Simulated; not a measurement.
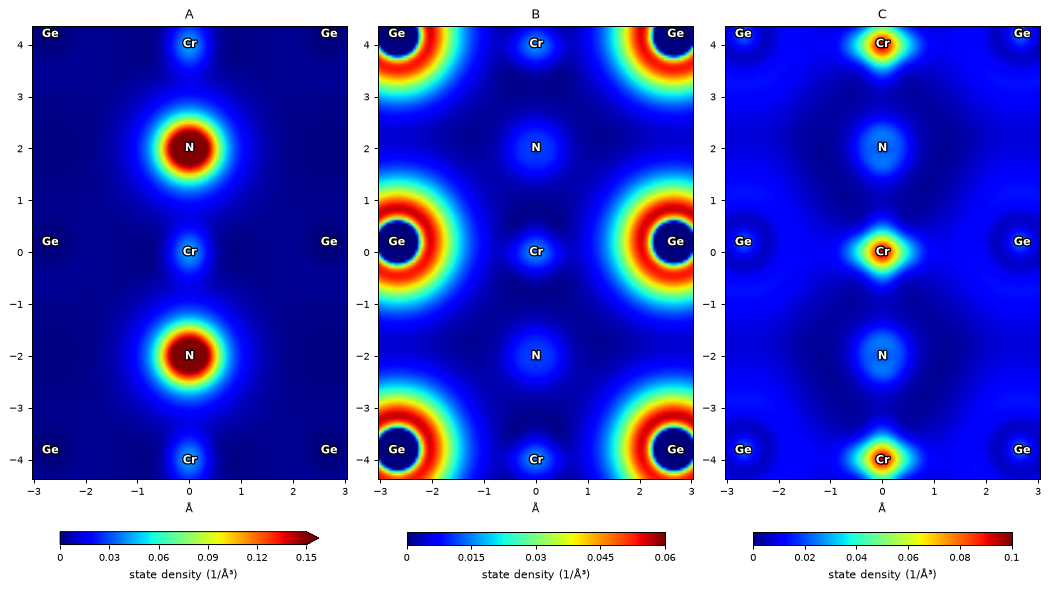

Cr₃GeN: densities of the states in three energy windows, on the (100) plane of the conventional cell.

Space group P-42_1m; the calculation finds a residual pressure of about −4 GPa at this fixed cell; spin-polarised. Net moment 1.5 μB in the 10-atom cell of the calculation; other magnetic orders weren't tried.

Method: DFT PBE, scalar-relativistic, plane waves, PAW.

Core electrons are frozen (PAW), so the fields are smoothed inside the atomic spheres.

### The windows, about the Fermi level, are −10.6 to −8.9 eV, −7.6 to −5.0 eV and −5.0 to −2.5 eV. Which panel shows which?

Panel A: −7.6 to −5.0 eV, the lower third of the occupied valence band, mainly N 2p (55 %) and Cr 3d (30 %).
Panel B: −10.6 to −8.9 eV, a separate group of bands, mainly Ge 4s (60 %), Cr 4s (20 %) and Cr 3d (15 %).
Panel C: −5.0 to −2.5 eV, the middle third of the occupied valence band, mainly Cr 3d (55 %) and Ge 4p (35 %).
The characters are Löwdin shares on a minimal set of atomic orbitals.

Cost of the run: 2.4 min on 2 threads of Arm Neoverse N1 (shared host), peak memory 0.72 GiB.
